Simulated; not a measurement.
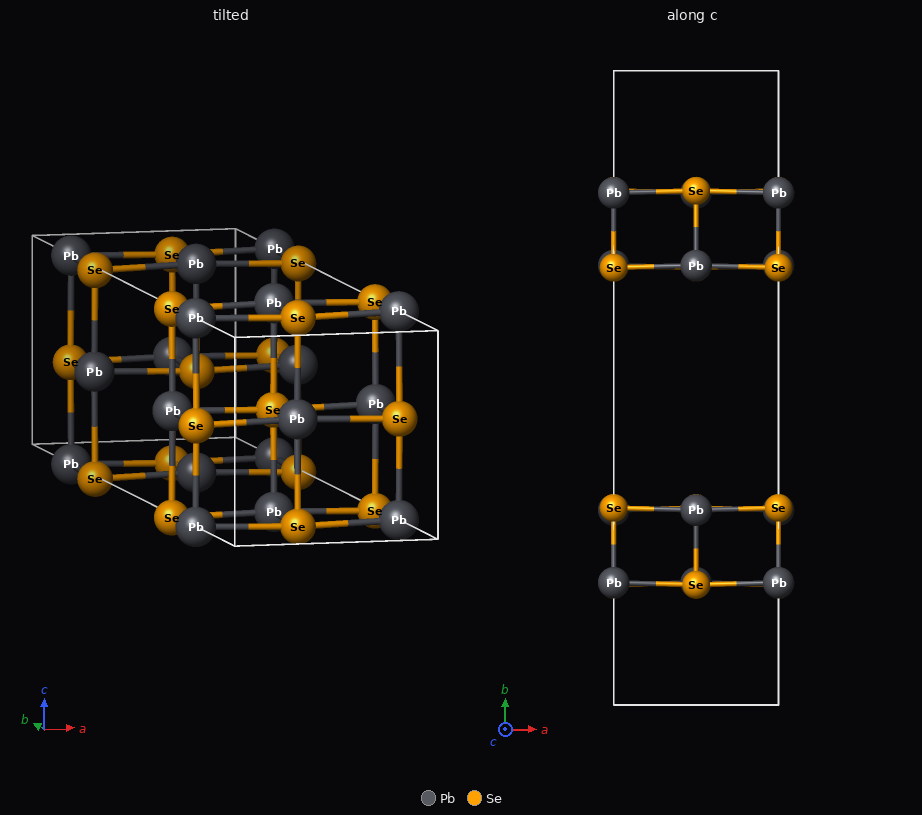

Ball-and-stick model, viewed slightly off an axis and along the c axis. The parallelepiped is the conventional unit cell.

PbSe, space group Fmm2 (No. 42), a = 6.236 Å, b = 24.002 Å, c = 6.251 Å, α = 90.00°, β = 90.00°, γ = 90.00°. The structure comes from a structure listed in the Materials Project. Earlier steps of the study may have refined or changed the cell and positions. It went into a calculation with the program.

This one geometry was computed with an electronic-structure code (DFT, plane waves, PAW) at three levels of theory: PBE with spin-orbit coupling, r2SCAN and PBE.

**How does the band gap change with the level of theory?**

PBE with spin-orbit coupling: a gap of 1.32 eV on the k-mesh; PBE: a gap of 1.55 eV on the k-mesh; r2SCAN: a gap of 1.88 eV on the k-mesh.

**Collect the results in a table.**

| level | cutoff (eV) | k-mesh of the run's cell | gap (eV) | pressure (GPa) |
| --- | --- | --- | --- | --- |
| PBE with spin-orbit coupling | 420 | 4×4×4 | 1.32 | -0.2 |
| r2SCAN | 500 | 8×8×8 | 1.88 | -0.5 |
| PBE | 420 | 8×8×8 | 1.55 | 0.0 |

Gaps are taken on the k-mesh, the band path or extra points of each run.

Wall times with 4 atoms in the input: PBE single point, 2.4 s on 8 threads of AMD EPYC 9R45 (Zen 5); r2SCAN single point, 34 s on 4 threads of Arm Neoverse V1; PBE single point with spin-orbit coupling, 84 s on 8 threads of AMD EPYC 9R45 (Zen 5). The times give a sense of scale, and aren't a controlled comparison. The hosts were shared with other jobs. The program was a development build.
